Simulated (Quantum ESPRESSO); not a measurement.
Single-point calculation, with input and output: Al₂O₃ (part 1 of 3)

The run: single-point calculation of Al₂O₃ (C2/c, 10 atoms in the cell). Method and program: Kohn-Sham DFT of a periodic cell, PBE, SSSP 1.3 efficiency PBE, no spin polarisation (Quantum ESPRESSO 7.5).

The structure derives from a Materials Project entry.

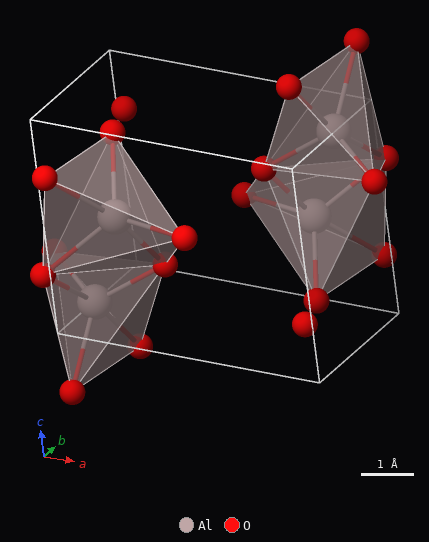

Figure 1. The input geometry (polyhedral view of the cell of the calculation, seen slightly off an axis; polyhedra are completed across the faces of the cell).

Summary

- outcome: converged
- space group (tolerance 0.01 Å): C2/c (15)
- electrons treated: 48
- free energy: −5568.3609 eV
- Fermi energy: 6.225 eV
- gap on the k-point mesh: 4.60 eV
- pressure: 1.13 GPa
- largest force (length of the vector): 0.072 eV/Å
- hardware: 2 threads of Arm Neoverse V1, 24 GiB of memory available, shared host
- wall time: 2.7 min (CPU time 5.5 min)
- peak memory: 0.78 GiB

Input file
```
&CONTROL
  calculation = 'scf'
  prefix = 'pwscf'
  outdir = './tmp'
  pseudo_dir = './pseudo'
  tprnfor = .true.
  tstress = .true.
  disk_io = 'nowf'
/
&SYSTEM
  ibrav = 0
  nat = 10
  ntyp = 2
  ecutwfc = 55
  ecutrho = 440
  nbnd = 33
  occupations = 'smearing'
  smearing = 'fd'
  degauss = 0.00367493
/
&ELECTRONS
  conv_thr = 2d-09
  electron_maxstep = 120
  mixing_beta = 0.5
/
ATOMIC_SPECIES
Al    26.9815 Al.pbe-n-kjpaw_psl.1.0.0.UPF
O     15.9990 O.pbe-n-kjpaw_psl.0.1.UPF
CELL_PARAMETERS angstrom
   4.4334771845   -2.8698963189    0.0000000000
   4.4334771845    2.8698963189    0.0000000000
  -2.1885524425    0.0000000000    4.6578565670
ATOMIC_POSITIONS crystal
Al     0.7420240000    0.9272510000    0.4189570000
Al     0.2579760000    0.0727490000    0.5810430000
Al     0.9272510000    0.7420240000    0.9189570000
Al     0.0727490000    0.2579760000    0.0810430000
O      0.3926860000    0.1806220000    0.3549530000
O      0.9573580000    0.0426420000    0.2500000000
O      0.8193780000    0.6073140000    0.1450470000
O      0.6073140000    0.8193780000    0.6450470000
O      0.0426420000    0.9573580000    0.7500000000
O      0.1806220000    0.3926860000    0.8549530000
K_POINTS automatic
6 6 6 0 0 0
```

Launch command:
```bash
OMP_NUM_THREADS=1 mpirun -n 2 pw.x -nk 2 -in pw.in > pw.out
```

Log
```
This program is part of the open-source Quantum ESPRESSO suite
     for quantum simulation of materials; please cite
         "P. Giannozzi et al., J. Phys.:Condens. Matter 21 395502 (2009);
         "P. Giannozzi et al., J. Phys.:Condens. Matter 29 465901 (2017);
         "P. Giannozzi et al., J. Chem. Phys. 152 154105 (2020);
          URL
     in publications or presentations arising from this work. More details at

     file Al.pbe-n-kjpaw_psl.1.0.0.UPF: wavefunction(s)  3S 3P renormalized
     file O.pbe-n-kjpaw_psl.0.1.UPF: wavefunction(s)  2P renormalized
     Message from routine setup:
     using ibrav=0 with symmetry is DISCOURAGED, use correct ibrav instead

     K-points division:     npool     =       2
     Subspace diagonalization in iterative solution of the eigenvalue problem:
     a serial algorithm will be used

     G-vector sticks info
     --------------------
     sticks:   dense  smooth     PW     G-vecs:    dense   smooth      PW
     Sum        3183    1595    469               124713    44125    7089

     Using Slab Decomposition

     bravais-lattice index     =            0
     lattice parameter (alat)  =       9.9802  a.u.
     unit-cell volume          =     799.8773 (a.u.)^3
     number of atoms/cell      =           10
     number of atomic types    =            2
     number of electrons       =        48.00
     number of Kohn-Sham states=           33
     kinetic-energy cutoff     =      55.0000  Ry
     charge density cutoff     =     440.0000  Ry
     scf convergence threshold =      2.0E-09
     mixing beta               =       0.5000
     number of iterations used =            8  plain     mixing
     Exchange-correlation= SLA  PW   PBX  PBC
                           (   1   4   3   4   0   0   0)

     celldm(1)=   9.980192  celldm(2)=   0.000000  celldm(3)=   0.000000
     celldm(4)=   0.000000  celldm(5)=   0.000000  celldm(6)=   0.000000

     crystal axes: (cart. coord. in units of alat)
               a(1) = (   0.839469  -0.543408   0.000000 )
               a(2) = (   0.839469   0.543408   0.000000 )
               a(3) = (  -0.414397   0.000000   0.881954 )

     reciprocal axes: (cart. coord. in units 2 pi/alat)
               b(1) = (  0.595615 -0.920119  0.279857 )
               b(2) = (  0.595615  0.920119  0.279857 )
               b(3) = ( -0.000000  0.000000  1.133846 )

     PseudoPot. # 1 for Al read from file:
     Al.pbe-n-kjpaw_psl.1.0.0.UPF
     Pseudo is Projector augmented-wave + core cor, Zval =  3.0
     Generated using "atomic" code by A. Dal Corso  v.5.1
     Shape of augmentation charge: PSQ
     Using radial grid of 1135 points,  6 beta functions with:
                l(1) =   0
                l(2) =   0
                l(3) =   1
                l(4) =   1
                l(5) =   2
                l(6) =   2
     Q(r) pseudized with 0 coefficients

     PseudoPot. # 2 for O  read from file:
     O.pbe-n-kjpaw_psl.0.1.UPF
     Pseudo is Projector augmented-wave + core cor, Zval =  6.0
     Generated using "atomic" code by A. Dal Corso  v.5.0.99 svn rev. 10869
     Shape of augmentation charge: BESSEL
     Using radial grid of 1095 points,  4 beta functions with:
                l(1) =   0
                l(2) =   0
                l(3) =   1
                l(4) =   1
     Q(r) pseudized with 0 coefficients

     atomic species   valence    mass     pseudopotential
     Al                3.00    26.98150     Al( 1.00)
     O                 6.00    15.99900     O ( 1.00)

      4 Sym. Ops., with inversion, found ( 2 have fractional translation)

   Cartesian axes

     site n.     atom                  positions (alat units)
         1        Al     tau(   1) = (   1.2276893   0.1006539   0.3695009  )
         2        Al     tau(   2) = (   0.0368506  -0.1006539   0.5124534  )
         3        Al     tau(   3) = (   1.0204906  -0.1006539   0.8104781  )
         4        Al     tau(   4) = (   0.2440493   0.1006539   0.0714762  )
         5        O      tau(   5) = (   0.3341825  -0.1152373   0.3130523  )
         6        O      tau(   6) = (   0.7358693  -0.4970642   0.2204886  )
         7        O      tau(   7) = (   1.1375560  -0.1152373   0.1279248  )
         8        O      tau(   8) = (   0.9303574   0.1152373   0.5689020  )
         9        O      tau(   9) = (   0.5286706   0.4970642   0.6614657  )
        10        O      tau(  10) = (   0.1269838   0.1152373   0.7540295  )

     number of k points=    68  Fermi-Dirac smearing, width (Ry)=  0.0037
                       cart. coord. in units 2pi/alat
        k(    1) = (   0.0000000   0.0000000   0.0000000), wk =   0.0092593
        k(    2) = (   0.0000000   0.0000000   0.1889743), wk =   0.0185185
        k(    3) = (   0.0000000   0.0000000   0.3779485), wk =   0.0185185
        k(    4) = (   0.0000000   0.0000000  -0.5669228), wk =   0.0092593
        k(    5) = (   0.0992691   0.1533531   0.0466429), wk =   0.0370370
        k(    6) = (   0.0992691   0.1533531   0.2356171), wk =   0.0370370
        k(    7) = (   0.0992691   0.1533531   0.4245914), wk =   0.0370370
        k(    8) = (   0.0992691   0.1533531  -0.5202799), wk =   0.0370370
        k(    9) = (   0.0992691   0.1533531  -0.3313057), wk =   0.0370370
        k(   10) = (   0.0992691   0.1533531  -0.1423314), wk =   0.0370370
        k(   11) = (   0.1985383   0.3067062   0.0932857), wk =   0.0370370
        k(   12) = (   0.1985383   0.3067062   0.2822600), wk =   0.0370370
        k(   13) = (   0.1985383   0.3067062   0.4712342), wk =   0.0370370
        k(   14) = (   0.1985383   0.3067062  -0.4736371), wk =   0.0370370
        k(   15) = (   0.1985383   0.3067062  -0.2846628), wk =   0.0370370
        k(   16) = (   0.1985383   0.3067062  -0.0956885), wk =   0.0370370
        k(   17) = (  -0.2978074  -0.4600593  -0.1399286), wk =   0.0185185
        k(   18) = (  -0.2978074  -0.4600593   0.0490457), wk =   0.0370370
        k(   19) = (  -0.2978074  -0.4600593   0.2380200), wk =   0.0370370
        k(   20) = (  -0.2978074  -0.4600593  -0.7068514), wk =   0.0185185
        k(   21) = (   0.1985383  -0.0000000   0.0932857), wk =   0.0185185
        k(   22) = (   0.1985383  -0.0000000   0.2822600), wk =   0.0185185
        k(   23) = (   0.1985383  -0.0000000   0.4712342), wk =   0.0185185
        k(   24) = (   0.1985383  -0.0000000  -0.4736371), wk =   0.0185185
        k(   25) = (   0.1985383  -0.0000000  -0.2846628), wk =   0.0185185
        k(   26) = (   0.1985383  -0.0000000  -0.0956885), wk =   0.0185185
        k(   27) = (   0.2978074   0.1533531   0.1399286), wk =   0.0370370
        k(   28) = (   0.2978074   0.1533531   0.3289028), wk =   0.0370370
        k(   29) = (   0.2978074   0.1533531   0.5178771), wk =   0.0370370
        k(   30) = (   0.2978074   0.1533531  -0.4269942), wk =   0.0370370
        k(   31) = (   0.2978074   0.1533531  -0.2380200), wk =   0.0370370
        k(   32) = (   0.2978074   0.1533531  -0.0490457), wk =   0.0370370
        k(   33) = (  -0.1985383  -0.6134124  -0.0932857), wk =   0.0370370
        k(   34) = (  -0.1985383  -0.6134124   0.0956885), wk =   0.0370370
        k(   35) = (  -0.1985383  -0.6134124   0.2846628), wk =   0.0370370
        k(   36) = (  -0.1985383  -0.6134124  -0.6602085), wk =   0.0370370
        k(   37) = (  -0.1985383  -0.6134124  -0.4712342), wk =   0.0370370
        k(   38) = (  -0.1985383  -0.6134124  -0.2822600), wk =   0.0370370
        k(   39) = (  -0.0992691  -0.4600593  -0.0466429), wk =   0.0370370
        k(   40) = (  -0.0992691  -0.4600593   0.1423314), wk =   0.0370370
        k(   41) = (  -0.0992691  -0.4600593   0.3313057), wk =   0.0370370
        k(   42) = (  -0.0992691  -0.4600593  -0.6135656), wk =   0.0370370
        k(   43) = (  -0.0992691  -0.4600593  -0.4245914), wk =   0.0370370
        k(   44) = (  -0.0992691  -0.4600593  -0.2356171), wk =   0.0370370
        k(   45) = (   0.0000000  -0.3067062   0.0000000), wk =   0.0185185
        k(   46) = (   0.0000000  -0.3067062   0.1889743), wk =   0.0370370
        k(   47) = (   0.0000000  -0.3067062   0.3779485), wk =   0.0370370
        k(   48) = (   0.0000000  -0.3067062  -0.5669228), wk =   0.0185185
        k(   49) = (   0.3970766  -0.0000000   0.1865714), wk =   0.0185185
        k(   50) = (   0.3970766  -0.0000000   0.3755457), wk =   0.0185185
        k(   51) = (   0.3970766  -0.0000000   0.5645200), wk =   0.0185185
        k(   52) = (   0.3970766  -0.0000000  -0.3803514), wk =   0.0185185
        k(   53) = (   0.3970766  -0.0000000  -0.1913771), wk =   0.0185185
        k(   54) = (   0.3970766  -0.0000000  -0.0024028), wk =   0.0185185
        k(   55) = (  -0.0992691  -0.7667655  -0.0466429), wk =   0.0370370
        k(   56) = (  -0.0992691  -0.7667655   0.1423314), wk =   0.0370370
        k(   57) = (  -0.0992691  -0.7667655   0.3313057), wk =   0.0370370
        k(   58) = (  -0.0992691  -0.7667655  -0.6135656), wk =   0.0370370
        k(   59) = (  -0.0992691  -0.7667655  -0.4245914), wk =   0.0370370
        k(   60) = (  -0.0992691  -0.7667655  -0.2356171), wk =   0.0370370
        k(   61) = (  -0.0000000  -0.6134124  -0.0000000), wk =   0.0185185
        k(   62) = (  -0.0000000  -0.6134124   0.1889743), wk =   0.0370370
        k(   63) = (  -0.0000000  -0.6134124   0.3779485), wk =   0.0370370
        k(   64) = (  -0.0000000  -0.6134124  -0.5669228), wk =   0.0185185
        k(   65) = (  -0.5956149   0.0000000  -0.2798571), wk =   0.0092593
        k(   66) = (  -0.5956149   0.0000000  -0.0908829), wk =   0.0185185
        k(   67) = (  -0.5956149   0.0000000   0.0980914), wk =   0.0185185
        k(   68) = (  -0.5956149   0.0000000  -0.8467799), wk =   0.0092593

     Dense  grid:   124713 G-vectors     FFT dimensions: (  72,  72,  72)

     Smooth grid:    44125 G-vectors     FFT dimensions: (  48,  48,  48)

     Initial potential from superposition of free atoms

     starting charge      47.9908, renormalised to      48.0000
     Starting wfcs are   40 randomized atomic wfcs
     Checking if some PAW data can be deallocated...

     Self-consistent Calculation

     iteration #  1     ecut=    55.00 Ry     beta= 0.50
     Davidson diagonalization with overlap
     ethr =  1.00E-02,  avg # of iterations =  4.0

     total energy              =    -408.45086135 Ry
     estimated scf accuracy    <       2.51264910 Ry

     iteration #  2     ecut=    55.00 Ry     beta= 0.50
     Davidson diagonalization with overlap
     ethr =  5.23E-03,  avg # of iterations =  2.0

     total energy              =    -409.22559164 Ry
     estimated scf accuracy    <       0.33999723 Ry

     iteration #  3     ecut=    55.00 Ry     beta= 0.50
     Davidson diagonalization with overlap
     ethr =  7.08E-04,  avg # of iterations =  3.2

     total energy              =    -409.25917107 Ry
     estimated scf accuracy    <       0.03030650 Ry

     iteration #  4     ecut=    55.00 Ry     beta= 0.50
     Davidson diagonalization with overlap
     ethr =  6.31E-05,  avg # of iterations =  9.2

     total energy              =    -409.26625557 Ry
     estimated scf accuracy    <       0.02047166 Ry

     iteration #  5     ecut=    55.00 Ry     beta= 0.50
     Davidson diagonalization with overlap
     ethr =  4.26E-05,  avg # of iterations =  1.7

     total energy              =    -409.26637786 Ry
     estimated scf accuracy    <       0.00330786 Ry

     iteration #  6     ecut=    55.00 Ry     beta= 0.50
     Davidson diagonalization with overlap
     ethr =  6.89E-06,  avg # of iterations =  4.9

     total energy              =    -409.26693117 Ry
     estimated scf accuracy    <       0.00010904 Ry

     iteration #  7     ecut=    55.00 Ry     beta= 0.50
     Davidson diagonalization with overlap
     ethr =  2.27E-07,  avg # of iterations =  5.0

     total energy              =    -409.26697606 Ry
     estimated scf accuracy    <       0.00000585 Ry

     iteration #  8     ecut=    55.00 Ry     beta= 0.50
     Davidson diagonalization with overlap
     ethr =  1.22E-08,  avg # of iterations =  2.2

     total energy              =    -409.26697718 Ry
     estimated scf accuracy    <       0.00000101 Ry

     iteration #  9     ecut=    55.00 Ry     beta= 0.50
     Davidson diagonalization with overlap
     ethr =  2.11E-09,  avg # of iterations =  2.0

     total energy              =    -409.26697728 Ry
     estimated scf accuracy    <       0.00000018 Ry

     iteration # 10     ecut=    55.00 Ry     beta= 0.50
     Davidson diagonalization with overlap
     ethr =  3.75E-10,  avg # of iterations =  2.0

     total energy              =    -409.26697728 Ry
     estimated scf accuracy    <       0.00000004 Ry

     iteration # 11     ecut=    55.00 Ry     beta= 0.50
     Davidson diagonalization with overlap
     ethr =  8.97E-11,  avg # of iterations =  2.3

     End of self-consistent calculation

          k = 0.0000 0.0000 0.0000 (  5501 PWs)   bands (ev):

   -14.9225 -13.4241 -13.2478 -13.1489 -12.8237 -12.4203  -2.7325  -2.5200
    -1.2853  -0.9460  -0.4380  -0.1376   0.5838   0.8954   0.9274   1.7463
     1.9875   2.2462   2.5957   2.6362   2.9626   2.9834   3.4952   3.5850
     8.1861  11.9647  12.8799  12.9622  13.1918  13.4925  13.5864  14.0111
    14.9985
```
